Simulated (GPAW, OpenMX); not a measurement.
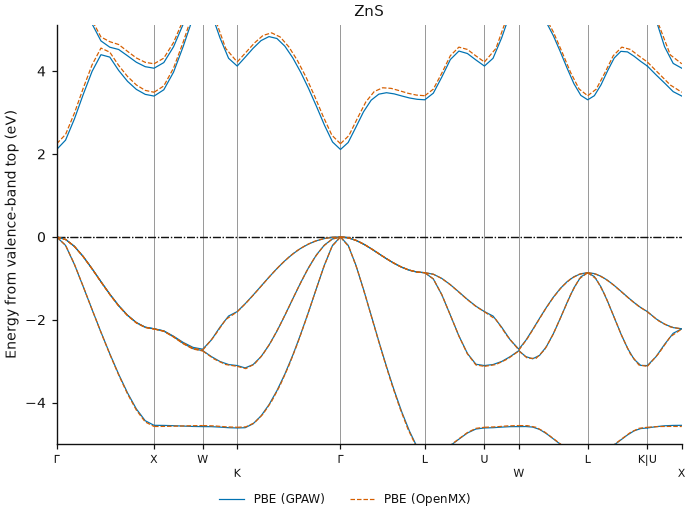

Band structures of zincblende ZnS, space group F-43m (No. 216), 2 atoms in the primitive cell (cubic a = 5.404 Å), by two programs with one functional on the same cell. Each is counted from its own valence-band top.

What changes from one program to the other?

PBE (GPAW) gives a gap of 2.11 eV along the path and PBE (OpenMX) gives a gap of 2.25 eV along the path.

Settings. PBE (GPAW): GPAW PAW data sets (gpaw-data 1.2.1), newer versions, no spin polarisation, no spin-orbit coupling, 7×7×7 k mesh, 600 eV cutoff, Fermi-Dirac smearing of 0.05 eV (GPAW 26.7.0). PBE (OpenMX): OpenMX 2013 PBE set, Zn6.0H-s3p2d2f1, S7.0-s3p2d2f1, grid cutoff 500 Ry, no spin polarisation, no spin-orbit coupling, 9×9×9 k mesh, Fermi-Dirac smearing of 0.05 eV (OpenMX 3.8.5).

The cell is at 5 GPa in PBE (OpenMX) and 2 GPa in PBE (GPAW). LDA, GGA and most meta-GGA functionals understate gaps. PBE (OpenMX): the basis of atomic orbitals isn't converged, which shifts gaps and empty levels.

Wall-clock times with 2 atoms in the input: PBE band structure in GPAW, 22 s on one thread of Intel Xeon Platinum 8581C (Emerald Rapids). The times give a sense of scale. The hosts were shared, so the times are rough.
